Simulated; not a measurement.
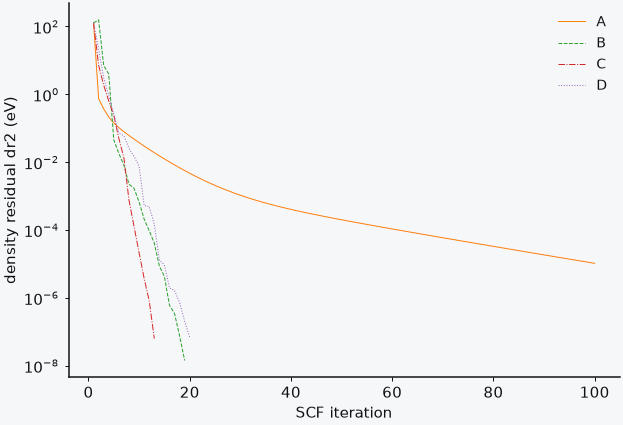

Several SCF runs on one cell, each with SCF settings of its own.
The run: FeCl2 (R-3m, 3 atoms in the cell), by DFT, PBE+U, PAW, plane waves, scalar-relativistic; cutoff 420 eV, 7×7×7 k-mesh, Gaussian smearing of 0.05 eV, collinear spins, U = 5.3 eV on Fe d.

A: linear mixing, beta 0.1, no preconditioner
B: Broyden, beta 0.3, history 2, no preconditioner
C: default SCF settings
D: Broyden, beta 0.4, magnetisation mixing 2.0

### Which runs converged, and in how many iterations?

Run C converged in 13 iterations. Run B converged in 19 iterations. Run D converged in 20 iterations. Run A stopped unconverged after 100 (slow but unfinished convergence).

### Which is quickest by iteration count?

Run C (default SCF settings), with 13 against 19 for the next.

The converged runs agree in energy within 1 meV per atom.

Timing: 4 timed runs behind this (inputs of 3 atoms; 1 unconverged or failed) lasted 8.2 to 22 s of wall time each, on 2 threads of Arm Neoverse V1. The hosts were shared with other jobs. The program was a development build.
